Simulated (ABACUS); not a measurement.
**Ru: geometry relaxation (part 1 of 4)**

The run: geometry relaxation of Ru (P6₃/mmc, 2 atoms in the cell). Method and program: Kohn-Sham DFT of a periodic cell, PBE, PseudoDojo NC SR 0.4.1 PBE standard, no spin polarisation (ABACUS 3.10.1).

The structure derives from an entry of the Crystallography Open Database.

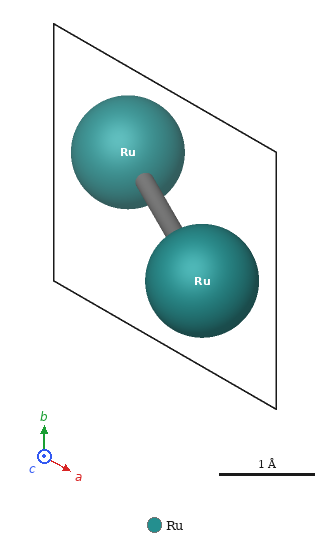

The structure as given in the input (ball-and-stick view of the cell of the calculation, along the c axis). Near neighbours in the crystal (not all of them lie inside the picture): Ru has 12 Ru at 2.65 to 2.71 Å.

Input file:
```
INPUT_PARAMETERS
suffix              Ru
calculation         cell-relax
basis_type          lcao
pseudo_dir          ./
orbital_dir         ./
symmetry            1
dft_functional      pbe
ecutwfc             100
pseudo_rcut         10
nspin               1
nbands              20
ks_solver           genelpa
smearing_method     fd
smearing_sigma      0.00367493
scf_thr             1e-07
scf_nmax            100
mixing_type         broyden
mixing_beta         0.7
cal_force           1
cal_stress          1
out_mul             1
relax_nmax          60
force_thr_ev        0.02
relax_method        cg
out_stru            1
stress_thr          0.5
```

File STRU:
```
ATOMIC_SPECIES
Ru 101.0700 Ru.upf

NUMERICAL_ORBITAL
Ru_confined-atom_7au_4s3p3d1f.orb

LATTICE_CONSTANT
5.1132209480

LATTICE_VECTORS
1.0000000000 0.0000000000 0.0000000000
-0.5000000000 0.8660254038 0.0000000000
0.0000000000 0.0000000000 1.5824894671

ATOMIC_POSITIONS
Cartesian

Ru
0.0
2
0.5000000000 0.2886751346 1.1868671003 1 1 1
0.0000000000 0.5773502692 0.3956223668 1 1 1
```

File KPT:
```
K_POINTS
0
Gamma
10 10 6 0 0 0
```

Hardware: 4 threads of AMD EPYC (Zen 4), 16 GiB of memory available, shared host.

Launch command:
```bash
OMP_NUM_THREADS=1 mpirun -np 4 abacus > log
```

The program's output:
```
ABACUS v3.10.1

               Atomic-orbital Based Ab-initio Computation at UStc

 ------------------------------------------------------------------------------------

 READING GENERAL INFORMATION
                           global_out_dir = OUT.Ru/
                           global_in_card = INPUT
                               pseudo_dir = ./
                              orbital_dir = ./
                                    DSIZE = 4
                                    GSIZE = 1

 READING UNITCELL INFORMATION
                                    ntype = 1
                  lattice constant (Bohr) = 5.11322
              lattice constant (Angstrom) = 2.7058

 READING ATOM TYPE 1
                               atom label = Ru
                      L=0, number of zeta = 4
                      L=1, number of zeta = 3
                      L=2, number of zeta = 3
                      L=3, number of zeta = 1
             number of atom for this type = 2

                        TOTAL ATOM NUMBER = 2
CARTESIAN COORDINATES ( UNIT =       5.113220948000 Bohr ).
    atom                   x                   y                   z     mag                  vx                  vy                  vz
tauc_Ru1            0.5000000000        0.2886751346        1.1868671003  0.0000        0.0000000000        0.0000000000        0.0000000000
tauc_Ru2            0.0000000000        0.5773502692        0.3956223668  0.0000        0.0000000000        0.0000000000        0.0000000000

                          Volume (Bohr^3) = 183.213
                             Volume (A^3) = 27.1493

 Lattice vectors: (Cartesian coordinate: in unit of a_0)
                   +1                  +0                  +0
                 -0.5           +0.866025                  +0
                   +0                  +0            +1.58249
 Reciprocal vectors: (Cartesian coordinate: in unit of 2 pi/a_0)
                   +1            +0.57735                  -0
                   -0             +1.1547                  -0
                   +0                  -0           +0.631916
 The esolver type has been set to : ksdft_lcao

                PAO radial cut off (Bohr) = 10

 Read in pseudopotential file is Ru.upf
                     pseudopotential type = NC
          exchange-correlation functional = PBE
                 nonlocal core correction = 1
                        valence electrons = 16
                                     lmax = 2
                           number of zeta = 4
                     number of projectors = 6
                           L of projector = 0
                           L of projector = 0
                           L of projector = 1
                           L of projector = 1
                           L of projector = 2
                           L of projector = 2
     initial pseudo atomic orbital number = 20

 SETUP THE ELECTRONS NUMBER
            electron number of element Ru = 16
      total electron number of element Ru = 32
            AUTOSET number of electrons:  = 32
                           occupied bands = 16
                                   NLOCAL = 70
                                   NBANDS = 20
                                   NBANDS = 20
                                   NLOCAL = 70

%%%%%%%%%%%%%%%%%%%%%%%%%%%%%%%%%%%%%%%%%%%%%%%%%%%%%%%%%%%%%%%%%%%%%%%%%%%%%%%%%%%%%%%%%%%%%%%%%%%%%%%%%%
 Warning: the number of valence electrons in pseudopotential > 8 for Ru: [Kr] 4d7 5s1
 Pseudopotentials with additional electrons can yield (more) accurate outcomes, but may be less efficient.
 If you're confident that your chosen pseudopotential is appropriate, you can safely ignore this warning.
%%%%%%%%%%%%%%%%%%%%%%%%%%%%%%%%%%%%%%%%%%%%%%%%%%%%%%%%%%%%%%%%%%%%%%%%%%%%%%%%%%%%%%%%%%%%%%%%%%%%%%%%%%

 SETUP THE PLANE WAVE BASIS
 energy cutoff for charge/potential (unit:Ry) = 400
            fft grid for charge/potential = [ 36, 36, 54 ]
                        fft grid division = [ 4, 4, 2 ]
        big fft grid for charge/potential = [ 9, 9, 27 ]
                                     nbxx = 567
                                     nrxx = 18144

 SETUP PLANE WAVES FOR CHARGE/POTENTIAL
                    number of plane waves = 24675
                         number of sticks = 721

 PARALLEL PW FOR CHARGE/POTENTIAL
     PROC   COLUMNS(POT)             PW
        1            180           6168
        2            181           6171
        3            180           6168
        4            180           6168
 --------------- sum -------------------
        4            721          24675
                            number of |g| = 1115
                                  max |g| = 264.818
                                  min |g| = 1.33333

----------- Double Check Mixing Parameters Begin ------------
mixing_type: broyden
mixing_beta: 0.7
mixing_gg0: 1
mixing_gg0_min: 0.1
mixing_ndim: 8
----------- Double Check Mixing Parameters End ------------

 LATTICE VECTORS: (CARTESIAN COORDINATE: IN UNIT OF A0)
                   +1                  +0                  +0
                 -0.5           +0.866025                  +0
                   +0                  +0            +1.58249
                       right hand lattice = 1
                                   NORM_A = 1
                                   NORM_B = 1
                                   NORM_C = 1.58249
                           ALPHA (DEGREE) = 90
                           BETA  (DEGREE) = 90
                           GAMMA (DEGREE) = 120

 The lattice vectors have been changed (STRU_SIMPLE.cif)

(for optimal symmetric configuration:)
                             BRAVAIS TYPE = 4
                     BRAVAIS LATTICE NAME = 04. Hexagonal cell
                                    ibrav = 4
                                    IBRAV = 4
                                  BRAVAIS = HEXAGONAL CELL
                       LATTICE CONSTANT A = 1
                                C/A RATIO = 1.58249
Original cell was already a primitive cell.
                        ROTATION MATRICES = 24
              PURE POINT GROUP OPERATIONS = 12
                   SPACE GROUP OPERATIONS = 24
                                       C2 = 3
                                       C3 = 2
                                       C4 = 0
                                       C6 = 0
                                       S1 = 3
                                       S3 = 0
                                       S4 = 0
                                       S6 = 2
                              POINT GROUP = D_3d
                                       C2 = 7
                                       C3 = 2
                                       C4 = 0
                                       C6 = 2
                                       S1 = 7
                                       S3 = 2
                                       S4 = 0
                                       S6 = 2
               POINT GROUP IN SPACE GROUP = D_6h

 SETUP K-POINTS
                                    nspin = 1
                   Input type of k points = Monkhorst-Pack(Gamma)
                                   nkstot = 600
                       right hand lattice = 1
(for reciprocal lattice: )
                             BRAVAIS TYPE = 4
                     BRAVAIS LATTICE NAME = 04. Hexagonal cell
                                    ibrav = 4
                       right hand lattice = 1
(for k-lattice: )
                             BRAVAIS TYPE = 4
                     BRAVAIS LATTICE NAME = 04. Hexagonal cell
                                    ibrav = 4
                       right hand lattice = 1
                        ROTATION MATRICES = 24
                               nkstot_ibz = 56
K-POINTS REDUCTION ACCORDING TO SYMMETRY
     IBZ    DIRECT_X    DIRECT_Y    DIRECT_Z  WEIGHT  ibz2bz
       1  0.00000000  0.00000000  0.00000000  0.0017       0
       2 -0.10000000  0.10000000  0.00000000  0.0100       1
       3 -0.20000000  0.20000000  0.00000000  0.0100       2
       4 -0.30000000  0.30000000  0.00000000  0.0100       3
       5 -0.40000000  0.40000000  0.00000000  0.0100       4
       6  0.50000000  0.50000000  0.00000000  0.0050       5
       7 -0.10000000  0.20000000  0.00000000  0.0100      11
       8 -0.20000000  0.30000000  0.00000000  0.0200      12
       9 -0.30000000  0.40000000  0.00000000  0.0200      13
      10  0.50000000  0.40000000  0.00000000  0.0200      14
      11 -0.20000000  0.40000000  0.00000000  0.0100      22
      12  0.50000000  0.30000000  0.00000000  0.0200      23
      13  0.40000000  0.40000000  0.00000000  0.0100      24
      14  0.40000000  0.30000000  0.00000000  0.0100      33
      15  0.00000000  0.00000000  0.16666667  0.0033     100
      16 -0.10000000  0.10000000  0.16666667  0.0200     101
      17 -0.20000000  0.20000000  0.16666667  0.0200     102
      18 -0.30000000  0.30000000  0.16666667  0.0200     103
      19 -0.40000000  0.40000000  0.16666667  0.0200     104
      20  0.50000000  0.50000000  0.16666667  0.0100     105
      21 -0.10000000  0.20000000  0.16666667  0.0200     111
      22 -0.20000000  0.30000000  0.16666667  0.0400     112
      23 -0.30000000  0.40000000  0.16666667  0.0400     113
      24  0.50000000  0.40000000  0.16666667  0.0400     114
      25 -0.20000000  0.40000000  0.16666667  0.0200     122
      26  0.50000000  0.30000000  0.16666667  0.0400     123
      27  0.40000000  0.40000000  0.16666667  0.0200     124
      28  0.40000000  0.30000000  0.16666667  0.0200     133
      29  0.00000000  0.00000000  0.33333333  0.0033     200
      30 -0.10000000  0.10000000  0.33333333  0.0200     201
[... 26 further k points ...]

                               nkstot now = 56
[... K-POINTS DIRECT COORDINATES: 56 rows ...]

           k-point number in this process = 56
       minimum distributed K point number = 56
[... stars of the k points ...]

[... K-POINTS CARTESIAN COORDINATES: 56 rows ...]

[... K-POINTS DIRECT COORDINATES: 56 rows ...]

 SETUP PLANE WAVES FOR WAVE FUNCTIONS
     energy cutoff for wavefunc (unit:Ry) = 100
              fft grid for wave functions = [ 36, 36, 54 ]
                    number of plane waves = 4439
                         number of sticks = 235

 PARALLEL PW FOR WAVE FUNCTIONS
     PROC   COLUMNS(POT)             PW
        1             56           1110
        2             60           1110
        3             59           1109
        4             60           1110
 --------------- sum -------------------
        4            235           4439

 SET NONLOCAL PSEUDOPOTENTIAL PROJECTORS
 max number of nonlocal projetors among all species is 6

 -------------------------------------------
 STEP OF RELAXATION : 1
 -------------------------------------------

 SETUP SEARCHING RADIUS FOR PROGRAM TO SEARCH ADJACENT ATOMS
                  longest orb rcut (Bohr) = 7
   longest nonlocal projector rcut (Bohr) = 1.42
                     search radius (Bohr) = 16.8
              searching radius is (Bohr)) = 16.8
         searching radius unit is (Bohr)) = 5.11
                         PeriodicBoundary = 1
                        Radius(unit:lat0) = 3.29
                                   glayer = [ 5, 5, 4 ]
                             glayer_minus = [ 4, 4, 3 ]

Find the coordinate range of the input atom(unit:lat0).
                                  min_tau = [ -6, -3.18, -4.35 ]
                                  max_tau = [ 6.5, 4.04, 5.93 ]
                                BoxNumber = [ 9, 9, 7 ]

 SETUP EXTENDED REAL SPACE GRID FOR GRID INTEGRATION
                          real space grid = [ 36, 36, 54 ]
                 big cell numbers in grid = [ 9, 9, 27 ]
             meshcell numbers in big cell = [ 4, 4, 2 ]
                        extended fft grid = [ 15, 15, 24 ]
                dimension of extened grid = [ 40, 40, 76 ]
                            UnitCellTotal = 75
              Atom number in sub-FFT-grid = 2
    Local orbitals number in sub-FFT-grid = 70
                                ParaV.nnr = 83915
                                 init_chg = atomic

 LCAO ALGORITHM --------------- ION=   1  ELEC=   1--------------------------------

 Density error is 0.0811962336888
----------------------------------------------------------
     Energy           Rydberg                 eV
----------------------------------------------------------
 E_KohnSham     -404.2344074759      -5499.8912693261
 E_Harris       -410.6515393837      -5587.2008280891
 E_Fermi        1.8325693359         24.9333849483
----------------------------------------------------------

 LCAO ALGORITHM --------------- ION=   1  ELEC=   2--------------------------------

 Density error is 0.0259230486706
----------------------------------------------------------
     Energy           Rydberg                 eV
----------------------------------------------------------
 E_KohnSham     -404.3078445652      -5500.8904321855
 E_Harris       -401.8817891126      -5467.8822543657
 E_Fermi        1.7109737126         23.2789916198
----------------------------------------------------------

 LCAO ALGORITHM --------------- ION=   1  ELEC=   3--------------------------------

 Density error is 0.00497608535146
----------------------------------------------------------
     Energy           Rydberg                 eV
----------------------------------------------------------
 E_KohnSham     -404.3174062250      -5501.0205252410
 E_Harris       -404.4591942961      -5502.9496509159
 E_Fermi        1.7458679173         23.7537516304
----------------------------------------------------------

 LCAO ALGORITHM --------------- ION=   1  ELEC=   4--------------------------------

 Density error is 0.000188604430765
----------------------------------------------------------
     Energy           Rydberg                 eV
----------------------------------------------------------
 E_KohnSham     -404.3174288662      -5501.0208332897
 E_Harris       -404.3030436613      -5500.8251125370
 E_Fermi        1.7431232671         23.7164087484
----------------------------------------------------------

 LCAO ALGORITHM --------------- ION=   1  ELEC=   5--------------------------------

 Density error is 3.24124399664e-05
----------------------------------------------------------
     Energy           Rydberg                 eV
----------------------------------------------------------
 E_KohnSham     -404.3174291587      -5501.0208372703
 E_Harris       -404.3171301632      -5501.0167692265
 E_Fermi        1.7433163051         23.7190351651
----------------------------------------------------------

 LCAO ALGORITHM --------------- ION=   1  ELEC=   6--------------------------------

 Density error is 5.68295062453e-06
----------------------------------------------------------
     Energy           Rydberg                 eV
----------------------------------------------------------
 E_KohnSham     -404.3174291589      -5501.0208372726
 E_Harris       -404.3179552986      -5501.0279957703
 E_Fermi        1.7433287936         23.7192050802
----------------------------------------------------------

 LCAO ALGORITHM --------------- ION=   1  ELEC=   7--------------------------------

 Density error is 3.0864069277e-07
----------------------------------------------------------
     Energy           Rydberg                 eV
----------------------------------------------------------
 E_KohnSham     -404.3174291594      -5501.0208372791
 E_Harris       -404.3174258040      -5501.0207916263
 E_Fermi        1.7433215390         23.7191063767
----------------------------------------------------------

 LCAO ALGORITHM --------------- ION=   1  ELEC=   8--------------------------------

 Density error is 2.49348899086e-08
----------------------------------------------------------
     Energy           Rydberg                 eV
----------------------------------------------------------
 E_KohnSham     -404.3174291592      -5501.0208372769
 E_KS(sigma->0) -404.3168456067      -5501.0128976370
 E_Harris       -404.3174275855      -5501.0208158653
 E_band         -7.4204939126        -100.9609991858
 E_one_elec     -64.7614417987       -881.1246191576
 E_Hartree      56.7190237653        771.7019082061
 E_xc           -68.2894311374       -929.1253766478
 E_Ewald        -327.9844128833      -4462.4568703978
 E_entropy(-TS) -0.0011671051        -0.0158792798
 E_descf        0.0000000000         0.0000000000
 E_exx          0.0000000000         0.0000000000
 E_Fermi        1.7433215707         23.7191068080
----------------------------------------------------------
```

The PBE cell relaxation behind this (2 atoms in its input) took 51 s of wall time on 4 MPI ranks of AMD EPYC 9R14 (Zen 4). The machine was shared with other jobs, which can slow a run.
